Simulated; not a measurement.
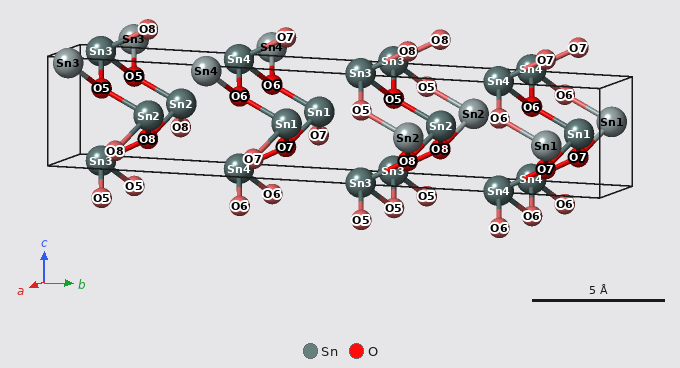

**Figure 1.** The structure (ball-and-stick view of the cell 2 times as large as that of the calculation, set on its symmetry axes, seen slightly off an axis; neighbours outside the cell are drawn fainter; atoms are numbered from 1 in the order of the input). An atom can appear more than once, as a periodic image. Near neighbours in the periodic cell (some may lie outside the picture): Sn has 3 O at 2.15 to 2.16 Å; O has 3 Sn at 2.15 to 2.16 Å.

**Two runs on SnO**

System: SnO (Cmc2₁, 8 atoms in the cell).
Method of run A: DFT, LDA, dispersion d3bj, plane waves, PAW, no spin polarisation.

The structure derives from a Materials Project entry. Text and figures count atoms from 1; the logs count them from 0 in places.

The input, run A:
```yaml
crystal:
  lattice:
    - [0.0, 0.0, -4.22197]
    - [-3.355005, 0.0, 0.0]
    - [-1.6775025, 11.348208, 0.0]
  atoms:
    - { symbol: Sn, position: [0.486856, -0.43297725, 0.8659545] }
    - { symbol: Sn, position: [0.486856, -0.18297725, 0.3659545] }
    - { symbol: Sn, position: [0.986856, 0.43297725, 0.1340455] }
    - { symbol: Sn, position: [0.986856, 0.18297725, 0.6340455] }
    - { symbol: O, position: [0.263143, -0.0978125, 0.195625] }
    - { symbol: O, position: [0.263143, -0.3478125, 0.695625] }
    - { symbol: O, position: [0.763143, 0.0978125, 0.804375] }
    - { symbol: O, position: [0.763143, 0.3478125, 0.304375] }
basis:
  ecutwfc: 420
kpoints:
  mp_grid: { grid: [6, 8, 3], shift: [0.5, 0.5, 0.5] }
hamiltonian:
  xc: lda
  dispersion: d3bj
scf:
  occupations: { method: gaussian, width: 0.05 }
  n_extra_bands: 1
output:
  forces: true
  eigenvalues: true
  stress: true
```

Launched with:
```bash
dft run input.yaml --threads 2 --pin off --max-ram 5120MiB --backend cpu --events-out ev --progress --plain --runs-dir out
```

Hardware: 2 threads of Intel Xeon @ 2.70GHz, 189 GiB of memory available, shared host.

Output, shortened to warnings, some set-up lines, iterations and results (run A):
```
Warning: crystal.symmetry: narrowed to the stabiliser of the k-point mesh — unitary ops 4 → 2; excluded 2 operations that carry a point of the 6×8×3 mesh (shift [0.5, 0.5, 0.5]) off the mesh (the run samples exactly the mesh kpoints.mp_grid names, as under crystal.symmetry.detect: false, and its converged state has the mesh's symmetry, not the crystal's; ε∞, the Born charges and the force …
Warning: the engine holds no damping parameters fitted to this dispersion correction and functional, so the run takes those fitted to pbe (hamiltonian.dispersion, under Limitations)
Basis set: ecut = 420 eV, 3127 PW (Γ)
Symmetry: 2 space group operations
k-points: 36 of 144 (time reversal used)
Initial density: superposition of atomic densities (neutral atoms: chi_scale 0, normalization atom), corrected by the library's trained network
[...]
SCF iter   1: F=—  HF=-25740.247174 eV  |F-HF|=—  |Δ(HF+E_count)|=         —  Δρ=1.52e-2  dr2=3.61e-1  ethr=1.77e-3  ⟨swp⟩=6.0  Hψ=6254  notcnv=0
SCF iter   2: F=—  HF=-25740.176791 eV  |F-HF|=—  |Δ(HF+E_count)|=   7.04e-2  Δρ=7.07e-3  dr2=5.40e-2  ethr=4.51e-4  ⟨swp⟩=2.0  Hψ=2594  notcnv=0
SCF iter   3: F=—  HF=-25740.164764 eV  |F-HF|=—  |Δ(HF+E_count)|=   1.20e-2  Δρ=2.17e-3  dr2=4.67e-3  ethr=6.74e-5  ⟨swp⟩=2.0  Hψ=2144  notcnv=0
SCF iter   4: F=—  HF=-25740.163136 eV  |F-HF|=—  |Δ(HF+E_count)|=   1.63e-3  Δρ=3.67e-4  dr2=2.57e-4  ethr=5.84e-6  ⟨swp⟩=3.0  Hψ=3266  notcnv=0
SCF iter   5: F=—  HF=-25740.163065 eV  |F-HF|=—  |Δ(HF+E_count)|=   7.01e-5  Δρ=7.57e-5  dr2=1.66e-5  ethr=3.22e-7  ⟨swp⟩=2.0  Hψ=2052  notcnv=0
SCF iter   6: F=—  HF=-25740.163070 eV  |F-HF|=—  |Δ(HF+E_count)|=   4.25e-6  Δρ=5.18e-5  dr2=4.97e-6  ethr=2.07e-8  ⟨swp⟩=3.0  Hψ=2916  notcnv=0
SCF iter   7: F=—  HF=-25740.163070 eV  |F-HF|=—  |Δ(HF+E_count)|=   9.69e-8  Δρ=4.80e-5  dr2=3.41e-6  ethr=6.22e-9  ⟨swp⟩=2.0  Hψ=2196  notcnv=0
SCF iter   8: F=-25740.163069 eV  HF=-25740.163069 eV  |F-HF|=1.38e-8  |Δ(HF+E_count)|=   5.99e-7  Δρ=5.72e-6  dr2=6.30e-8  ethr=1.25e-10  ⟨swp⟩=4.5  Hψ=7055  notcnv=0
SCF 1 converged in 8 iterations: F = -25740.163069 eV  dr2 = 6.30e-8
SCF converged after 8 iterations
Free energy (F): -25740.163069 eV
Harris-Foulkes:  -25740.163069 eV  (|F-HF|=1.38e-8)
Internal energy: -25740.163069 eV  (E = F + TS)
E sigma→0 (E₀):  -25740.163069 eV
Fermi energy:    7.605650 eV
--- Per-component energies (eV) ---
  E_band       = -532.483065
  E_kinetic    = 1439.558542
  E_local      = -6068.345316  (includes V_loc(G=0)·N_el)
  E_nonlocal   = 88.427215
  E_hartree    = 3166.980967
  E_xc         = -1802.938132
  E_vxc        = -763.031054  (∫ρ·V_xc dr)
  E_paw        = -16565.172463  (= ΣΔE_a)
  E_vpaw       = -1563.060122  (= ΣTr[D̂ρ^β])
  E_aug_tail   = 0.009812  (compensation charges beyond the density's cutoff)
  E_ewald      = -5999.121926
  E_disp       = -1.649047  (pairwise vdW)
  E_core_change = 2.087279  (= ΣΔE_core)
  E_smearing   = -0.000000  (= −TS)
  E_closure    = -0.000000  (closes the sum)
  Σ components = -25740.163069   (vs F -25740.163069, Δ=0.00e0)
--- Forces (eV/Å), atoms counted from 1 ---
  atom   1  Sn    -0.00000207    -0.75482391    -0.21518450
  atom   2  Sn     0.00000644    -0.67940472    -0.24074444
  atom   3  Sn     0.00000207     0.75482391    -0.21518450
  atom   4  Sn    -0.00000644     0.67940472    -0.24074444
  atom   5  O     -0.00002417     0.04947085     0.20512311
  atom   6  O     -0.00002363     0.11844886     0.25080188
  atom   7  O      0.00002417    -0.04947085     0.20512311
  atom   8  O      0.00002363    -0.11844886     0.25080188
  max |Σ_I F_I| component: 7.91e-6 eV/Å
--- Stress (GPa, compression-positive) ---
       -7.923479       0.000039       0.000000
        0.000039      -6.532522       0.000000
        0.000000       0.000000      -6.078035
  P = ⅓ Tr σ = -6.8447 GPa (-68.447 kbar)
```

The input of run B differs as follows (lines with − go, lines with + come):
```diff
-  mp_grid: { grid: [6, 8, 3], shift: [0.5, 0.5, 0.5] }
+  mp_grid: { grid: [6, 8, 3] }
-  dispersion: d3bj
-  n_extra_bands: 1
+  write_density: true
+  write_potential: true
+  elf: true
+  volumetric_format: npy
```

Predict how the results change.

The total energies belong to different models, so their difference says nothing on which is more stable or more accurate. The gap on the mesh goes from 1.11 to 0.97 eV. The pressure goes from −6.84 to −5.19 GPa. The number of SCF iterations is the same. The irreducible k-points go from 36 to 52. On the same kind of shared host run B took about 2 times as long.

Output, shortened to warnings, some set-up lines, iterations and results (run B):
```
Warning: crystal.symmetry: narrowed to the stabiliser of the k-point mesh — unitary ops 4 → 2; excluded 2 operations that carry a point of the 6×8×3 mesh (shift [0, 0, 0]) off the mesh (the run samples exactly the mesh kpoints.mp_grid names, as under crystal.symmetry.detect: false, and its converged state has the mesh's symmetry, not the crystal's; ε∞, the Born charges and the force constants of …
Basis set: ecut = 420 eV, 3127 PW (Γ)
Symmetry: 2 space group operations
k-points: 52 of 144 (time reversal used)
Initial density: superposition of atomic densities (neutral atoms: chi_scale 0, normalization atom), corrected by the library's trained network
[...]
SCF iter   1: F=—  HF=-25738.597989 eV  |F-HF|=—  |Δ(HF+E_count)|=         —  Δρ=1.54e-2  dr2=3.71e-1  ethr=1.77e-3  ⟨swp⟩=6.5  Hψ=9787  notcnv=0  defer=2
SCF iter   2: F=—  HF=-25738.531342 eV  |F-HF|=—  |Δ(HF+E_count)|=   6.66e-2  Δρ=7.79e-3  dr2=7.01e-2  ethr=4.64e-4  ⟨swp⟩=2.4  Hψ=4101  notcnv=0  defer=179
SCF iter   3: F=—  HF=-25738.515716 eV  |F-HF|=—  |Δ(HF+E_count)|=   1.56e-2  Δρ=2.20e-3  dr2=4.55e-3  ethr=8.76e-5  ⟨swp⟩=2.0  Hψ=3374  notcnv=0  defer=179
SCF iter   4: F=—  HF=-25738.514169 eV  |F-HF|=—  |Δ(HF+E_count)|=   1.55e-3  Δρ=3.74e-4  dr2=2.87e-4  ethr=5.68e-6  ⟨swp⟩=2.4  Hψ=4415  notcnv=0  defer=179
SCF iter   5: F=—  HF=-25738.514095 eV  |F-HF|=—  |Δ(HF+E_count)|=   7.45e-5  Δρ=9.14e-5  dr2=2.21e-5  ethr=3.59e-7  ⟨swp⟩=2.0  Hψ=3149  notcnv=0  defer=179
SCF iter   6: F=—  HF=-25738.514097 eV  |F-HF|=—  |Δ(HF+E_count)|=   1.82e-6  Δρ=5.92e-5  dr2=5.73e-6  ethr=2.76e-8  ⟨swp⟩=3.0  Hψ=4413  notcnv=0  defer=179
SCF iter   7: F=—  HF=-25738.514097 eV  |F-HF|=—  |Δ(HF+E_count)|=   2.15e-7  Δρ=5.48e-5  dr2=4.63e-6  ethr=7.16e-9  ⟨swp⟩=2.0  Hψ=3366  notcnv=0  defer=179
SCF iter   8: F=-25738.514096 eV  HF=-25738.514096 eV  |F-HF|=1.16e-8  |Δ(HF+E_count)|=   7.75e-7  Δρ=7.00e-6  dr2=8.73e-8  ethr=1.25e-10  ⟨swp⟩=14.4  Hψ=19210  notcnv=0
SCF 1 converged in 8 iterations: F = -25738.514096 eV  dr2 = 8.73e-8
SCF converged after 8 iterations
Free energy (F): -25738.514096 eV
Harris-Foulkes:  -25738.514096 eV  (|F-HF|=1.16e-8)
Internal energy: -25738.514096 eV  (E = F + TS)
E sigma→0 (E₀):  -25738.514096 eV
Fermi energy:    7.631381 eV
--- Per-component energies (eV) ---
  E_band       = -532.480796
  E_kinetic    = 1439.556226
  E_local      = -6068.348476  (includes V_loc(G=0)·N_el)
  E_nonlocal   = 88.428848
  E_hartree    = 3166.983536
  E_xc         = -1802.938983
  E_vxc        = -763.031759  (∫ρ·V_xc dr)
  E_paw        = -16565.170411  (= ΣΔE_a)
  E_vpaw       = -1563.056008  (= ΣTr[D̂ρ^β])
  E_aug_tail   = 0.009812  (compensation charges beyond the density's cutoff)
  E_ewald      = -5999.121926
  E_core_change = 2.087279  (= ΣΔE_core)
  E_smearing   = -0.000000  (= −TS)
  E_closure    = 0.000000  (closes the sum)
  Σ components = -25738.514096   (vs F -25738.514096, Δ=0.00e0)
--- Forces (eV/Å), atoms counted from 1 ---
  atom   1  Sn    -0.00000860    -0.76586872    -0.21968522
  atom   2  Sn    -0.00002547    -0.68626774    -0.24465804
  atom   3  Sn     0.00000860     0.76586872    -0.21968522
  atom   4  Sn     0.00002547     0.68626774    -0.24465804
  atom   5  O      0.00001819     0.04736925     0.20967892
  atom   6  O      0.00001464     0.11549639     0.25464776
  atom   7  O     -0.00001819    -0.04736925     0.20967892
  atom   8  O     -0.00001464    -0.11549639     0.25464776
  max |Σ_I F_I| component: 3.31e-5 eV/Å
--- Stress (GPa, compression-positive) ---
       -6.258540       0.000001       0.000000
        0.000001      -4.931701       0.000000
        0.000000       0.000000      -4.383832
  P = ⅓ Tr σ = -5.1914 GPa (-51.914 kbar)
```

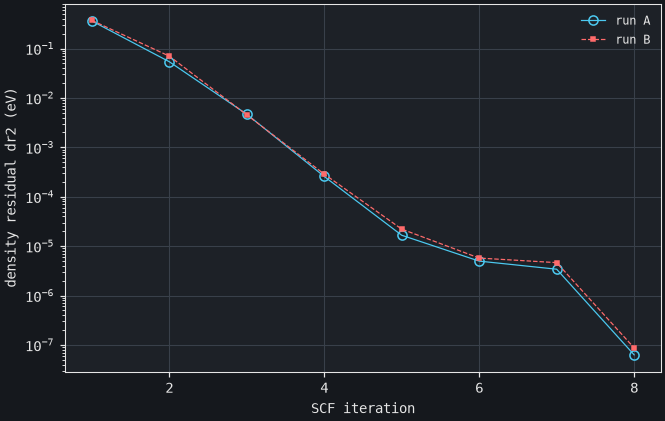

**Figure 2.** Convergence of the two runs: density residual dr2 against the SCF iteration. Run A takes 8 iterations in all, and run B takes 8.

The two runs side by side:

| quantity | run A | run B |
| --- | --- | --- |
| outcome | converged | converged |
| free energy per atom (eV) | −3217.5204 | −3217.3143 |
| gap on the mesh (eV) | 1.11 | 0.97 |
| pressure (GPa) | −6.84 | −5.19 |
| largest force (eV/Å) | 0.785 | 0.797 |
| SCF iterations | 8 | 8 |
| irreducible k-points | 36 | 52 |
| plane waves at Γ | 3127 | 3127 |
| wall time (shared host) | 11 s | 23 s |

For run A: Warnings: the k-point mesh lowers the symmetry that the run can use; the dispersion correction has no parameters fitted for this combination and takes those fitted for PBE. The cell is under a tension of 6.8 GPa at this level, so it is not at its volume of zero pressure. For run B: Warnings: the k-point mesh lowers the symmetry that the run can use. The cell is under a tension of 5.2 GPa at this level, so it is not at its volume of zero pressure.
